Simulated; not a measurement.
System: LuAl₂Ge₂, space group P-3m1, 5 atoms in the cell, a database entry, rescaled.

```
Al Lu Ge
1.0
     4.15035    0.00000    0.00000
    -2.07518    3.59431    0.00000
     0.00000    0.00000    6.59966
Al Lu Ge
2 1 2
Direct
  0.33330 0.66670 0.64150
  0.66670 0.33330 0.35850
  0.00000 0.00000 0.00000
  0.33330 0.66670 0.25137
  0.66670 0.33330 0.74863
```

Method: DFT with PBE, PAW plane waves, no spin polarisation, 9×9×5 k mesh, Fermi-Dirac smearing of 0.1 eV.

What Bader charges does it give?

The Bader charges are Al +1.64 e, Lu +1.48 e and Ge −2.39 e. Summed over the cell, Al gives up most (3.3 e) and Ge takes most (4.8 e). Ge has the largest basins, 31.8 Å³ on average, and Al the smallest, 9.3 Å³.

Spin-orbit coupling is left out, which matters for Lu.

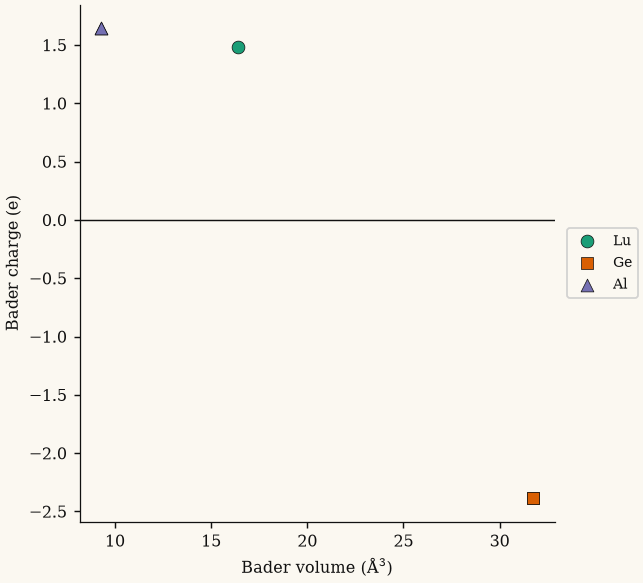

Bader charges of the atoms (positive: electrons lost), against the volumes of their basins.

The run behind this (5 atoms in its input) needed 94 s of wall time on one thread of Intel Xeon Platinum 8375C (Ice Lake). The host was shared, so the time is rough. The program was a development build.
